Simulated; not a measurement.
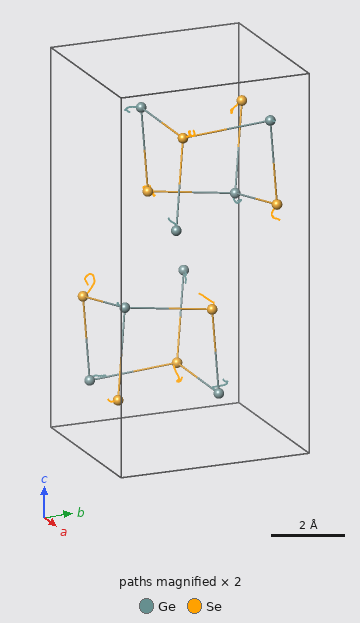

First-principles dynamics of a 16-atom cell of GeSe (set up in Pnma), 105 fs long. Lines trace each atom's path, in the colour of its element; spheres stand at the starting positions. The excursions are magnified 2 times. Seen slightly off an axis in the simulation cell.

Method: DFT PBE+D3(BJ), scalar-relativistic, plane waves, PAW. Settings: plane-wave cutoff 420 eV; k-point mesh 2 × 2 × 1; Fermi-Dirac smearing 0.0689 eV; volume 1.02 times that of the reference cell; Langevin thermostat (NVT); set temperature 800 K; time step 3 fs; friction 0.05 per fs.

Question: What do the traces tell about the motion?

Answer: In the second half of the run the atoms are, in the root-mean-square, this far from where they began (common drift taken out): Se 0.20 Å, Ge 0.18 Å. The run lasts only 105 fs, too short to tell vibration from diffusion. Over the second half the temperature averages 743 K (spread ±161 K). The potential energy in the second half lies on average 39.8 meV per atom above the first frame. The mean pressure there is 1.5 GPa.

The run took 3.3 min on 4 threads of Arm Neoverse N1 (shared host), peak memory 0.94 GiB.
